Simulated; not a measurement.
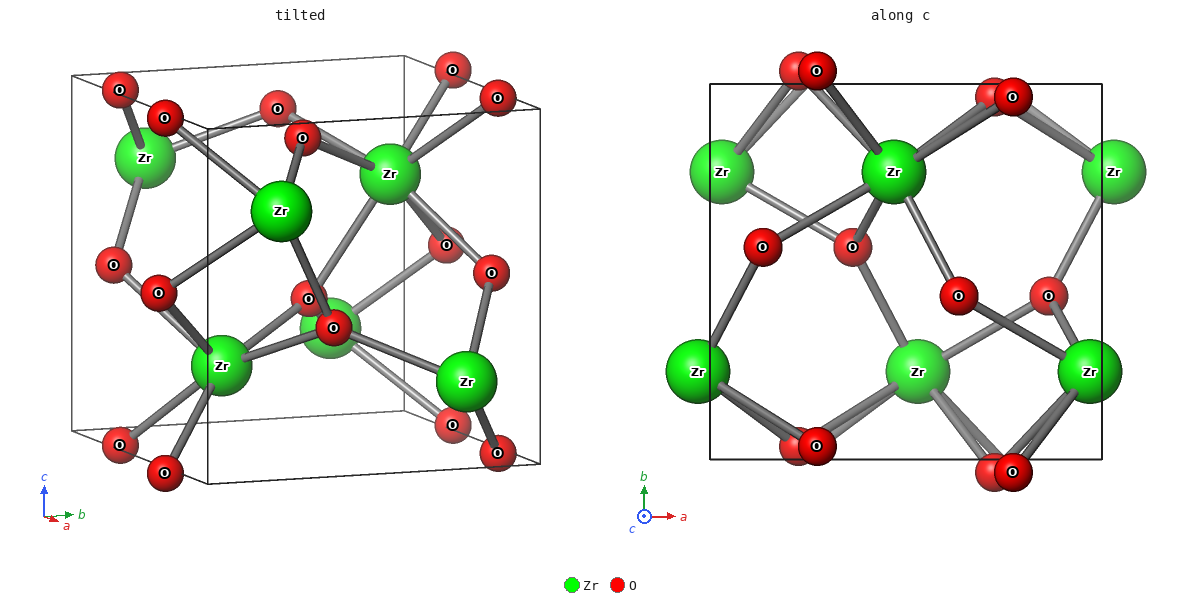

This ball-and-stick model is shown slightly off an axis and along the c axis. One conventional unit cell is framed, with atoms on its boundary repeated.

The lattice constants are a = 5.324 Å, b = 5.098 Å, c = 5.128 Å, α = 90.00°, β = 90.00°, γ = 90.00°.

Treated as bonds: O–Zr up to 2.63 Å (cut-off distances).

Q: Find the formula by counting the atoms in the cell.

A: ZrO2. The cell holds 4 Zr, 8 O, counting shared atoms by their share.

Q: Space group?

A: Pca2_1 (No. 29), with Zr on 4a, O on 4a and O on 4a.

Q: To which atoms is each Zr bonded?

A: Seven O at about 2.0 to 2.3 Å. Some metal-metal contacts may not be counted.

Q: Is the bonded network molecular, chain-like, layered or three-dimensional?

A: The bonds build a three-dimensional framework.

The initial geometry was a structure as deposited in the Crystallography Open Database. Earlier steps of the study may have refined or changed the cell and positions. It went into a calculation with the program.

Time and hardware: the PBE phonon run behind this needed 22 min (wall time) on one thread of Intel Xeon Platinum 8488C (Sapphire Rapids), with a peak memory of 2.2 GiB. The host was shared, and the program was a development build.
